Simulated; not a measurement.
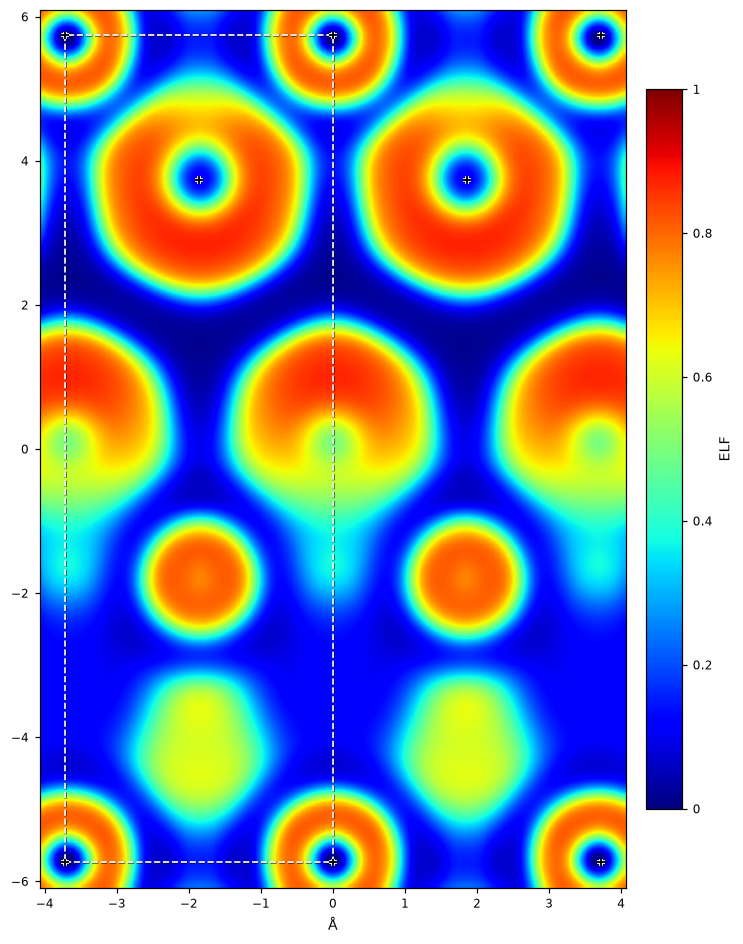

The ELF on a plane through atoms (crosses mark nuclei in the plane).

Method: DFT PBEsol, scalar-relativistic, plane waves, PAW.

Candidates:
A. CaIrO$_{3}$, a = 3.17 Å, b = 9.67 Å, c = 7.25 Å, α = 90.00°, β = 90.00°, γ = 90.00°. Space group Cmcm; computed without spin polarisation.
B. ZrSe$_{3}$, a = 5.35 Å, b = 3.72 Å, c = 9.50 Å, α = 90.00°, β = 97.33°, γ = 90.00°. Space group P2₁/m.
C. LaBr$_{3}$, a = 7.92 Å, b = 7.92 Å, c = 4.45 Å, α = 90.00°, β = 90.00°, γ = 120.00°. Space group P6₃/m.

**Which system is this?**

Candidate B: ZrSe$_{3}$ on the (101) plane of the conventional cell, which holds Zr and Se. Zr–Se (2.73 Å): the ELF is about 0.40 at the midpoint.

Time and hardware: 3 timed runs behind this took 78 s to 4.6 min of wall time each, on 4 threads of AMD EPYC (Zen 3) or Intel Xeon at 2.5 GHz (Skylake/Cascade Lake). Shared hosts; development build.
